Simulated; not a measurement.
# Ba8Ti8O23 (cell charge +2, with a compensating background) (cell with a defect): what the fields show

Input file:

```
crystal:
  lattice:
    - [-8.0384963557, 0.0, 0.0]
    - [0.0, 8.0384963557, 0.0]
    - [0.0, 0.0, -8.0384963557]
  atoms:
    - { symbol: Ba, position: [0.25, 0.25, 0.25] }
    - { symbol: Ba, position: [0.25, 0.25, 0.75] }
    - { symbol: Ba, position: [0.25, 0.75, 0.25] }
    - { symbol: Ba, position: [0.25, 0.75, 0.75] }
    - { symbol: Ba, position: [0.75, 0.25, 0.25] }
    - { symbol: Ba, position: [0.75, 0.25, 0.75] }
    - { symbol: Ba, position: [0.75, 0.75, 0.25] }
    - { symbol: Ba, position: [0.75, 0.75, 0.75] }
    - { symbol: Ti, position: [0.0, 0.5, 0.0] }
    - { symbol: Ti, position: [0.0, 0.5, 0.5] }
    - { symbol: Ti, position: [0.0, 0.0, 0.0] }
    - { symbol: Ti, position: [0.0, 0.0, 0.5] }
    - { symbol: Ti, position: [0.5, 0.5, 0.0] }
    - { symbol: Ti, position: [0.5, 0.5, 0.5] }
    - { symbol: Ti, position: [0.5, 0.0, 0.0] }
    - { symbol: Ti, position: [0.5, 0.0, 0.5] }
    - { symbol: O, position: [0.5, 0.25, 0.5] }
    - { symbol: O, position: [0.25, 0.5, 1.0] }
    - { symbol: O, position: [0.25, 0.0, 0.5] }
    - { symbol: O, position: [0.25, 0.0, 1.0] }
    - { symbol: O, position: [0.75, 0.5, 0.5] }
    - { symbol: O, position: [0.75, 0.5, 1.0] }
    - { symbol: O, position: [0.75, 0.0, 0.5] }
    - { symbol: O, position: [0.75, 0.0, 1.0] }
    - { symbol: O, position: [0.5, 0.25, 1.0] }
    - { symbol: O, position: [0.5, 0.75, 0.5] }
    - { symbol: O, position: [0.5, 0.75, 1.0] }
    - { symbol: O, position: [1.0, 0.25, 0.5] }
    - { symbol: O, position: [1.0, 0.25, 1.0] }
    - { symbol: O, position: [1.0, 0.75, 0.5] }
    - { symbol: O, position: [1.0, 0.75, 1.0] }
    - { symbol: O, position: [0.5, 0.5, 0.25] }
    - { symbol: O, position: [0.5, 0.5, 0.75] }
    - { symbol: O, position: [0.5, 0.0, 0.25] }
    - { symbol: O, position: [0.5, 0.0, 0.75] }
    - { symbol: O, position: [1.0, 0.5, 0.25] }
    - { symbol: O, position: [1.0, 0.5, 0.75] }
    - { symbol: O, position: [1.0, 0.0, 0.25] }
    - { symbol: O, position: [1.0, 0.0, 0.75] }
total_charge: 2
basis:
  ecutwfc: 420
  xc_grid: 2
kpoints:
  mp_grid: { grid: [2, 2, 2], shift: [0.5, 0.5, 0.5] }
hamiltonian:
  xc: pbe
scf:
  occupations: { method: gaussian, width: 0.02 }
output:
  forces: true
  stress: false
  eigenvalues: true
  write_density: true
  write_potential: true
  elf: true
  volumetric_format: npy
relax:
  adjacent_minimum: "off"
  f_tol: 0.02
  max_steps: 60
```

Launched as:

```sh
dft run input.yaml --threads 4 --pin off --max-ram 10240MiB --backend cpu --events-out ev --progress --plain --runs-dir out
```

The fields are those of the run's last geometry, not of the input's.

Computed without spin polarisation.

All numbers below come from an electronic-structure code, DFT PBE, scalar-relativistic, plane waves, PAW.

In a PAW calculation such maps are meaningful between the atoms, not at the nuclei.

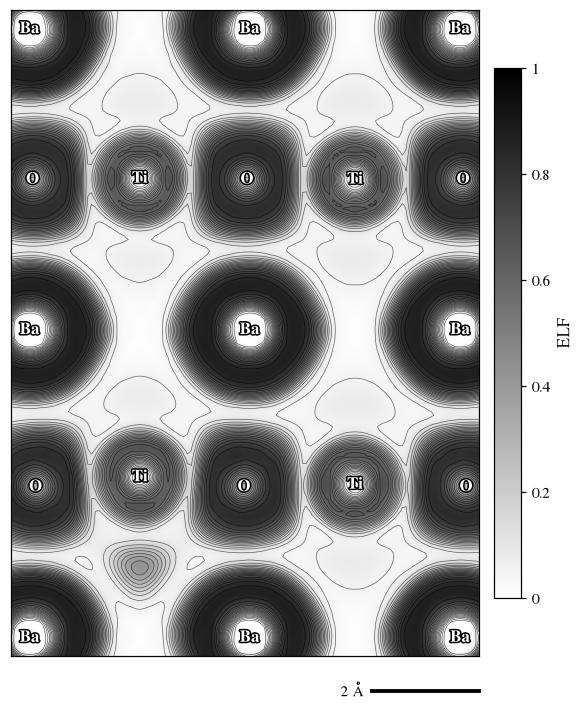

Figure 1. ELF on the (11̄0) plane of the calculation cell.

> What do the fields say about this system?

Atoms in the plane: Ba, Ti and O.
Ti–O (1.96 Å): the ELF peaks at about 0.80 in the valence shell of O, 0.6 Å from its nucleus, and is about 0.20 at the midpoint: no shared electron pair shows on this line.
Ti–O (2.02 Å): the ELF peaks at about 0.80 in the valence shell of O, 0.6 Å from its nucleus, and is about 0.20 at the midpoint: no shared electron pair shows on this line.
Ti–O (2.07 Å): the ELF peaks at about 0.80 in the valence shell of O, 0.6 Å from its nucleus, and is about 0.20 at the midpoint; no localised pair shows between them.
Ba–O (2.82 Å): the ELF is about 0.10 at the midpoint (a largely ionic contact).
The features right at Ba and Ti lie inside the PAW spheres, where the map follows smoothed inner orbitals and isn't to be read closely.

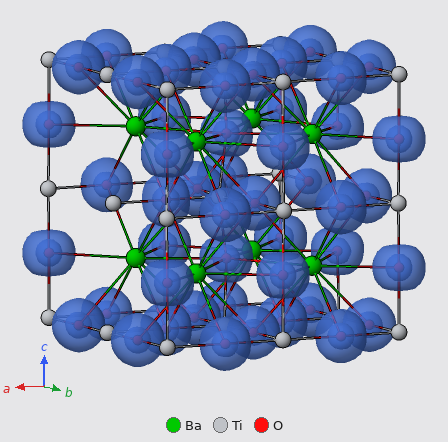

Figure 2. Isosurface of the ELF at 0.75 (blue), seen at an oblique angle. Core shells and regions of very low density are left out. Sticks mark near contacts.

> Where are the electrons localised?

At this value the surface marks out 23 regions wrapped around O (the valence shell of each), counted in one cell of 39 atoms. Any copies at cell faces, edges or corners count once. Along the contacts the grid gives the following. Ti–O (1.83 Å): the ELF peaks at about 0.80 in the valence shell of O, 0.5 Å from its nucleus, and is about 0.25 at the midpoint (no shared electron pair shows on this line). Ba–O (2.78 Å): the ELF is about 0.15 at the midpoint (an ionic contact with no shared pair).

> Metal or insulator at this level of theory?

It is gapped, with a Kohn–Sham gap of 2.3 eV on the k-point mesh, an upper bound to the gap of this method.

Run time: the PBE relaxation behind this (39 atoms in its input) took 20 s on 4 threads of AMD EPYC 7R13 (Zen 3), with a peak memory of 0.96 GiB. The host was shared, and the program was a development build.
